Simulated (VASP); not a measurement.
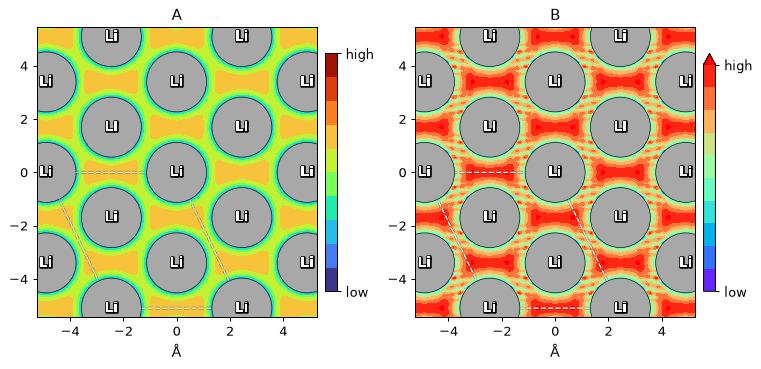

Li: 2 fields on the (101) plane of the conventional cell, with unlabelled colour scales. Grey discs cover the atomic cores.

Space group R-3m; changed on purpose from its base cell (strained and moved within a subgroup).

Computed with VASP 6.6.1, Kohn-Sham DFT of a periodic cell, PBE, VASP PAW PBE potentials, recommended.

Q: Match the panels to the quantities (electron localisation function and valence pseudo-density).

A: Panel A: electron localisation function. Panel B: valence pseudo-density. From the grid: Li–Li (2.98 Å): ρ is about 0.06 e/Å³ halfway; the ELF reaches about 0.55 near the midpoint.

Time and hardware: the PBE single point behind this needed 17 s on one MPI rank of AMD EPYC 9R45 (Zen 5). The command was `mpirun -np 1 vasp_std > vasp.out`. The host was shared with other jobs, which can slow a run.
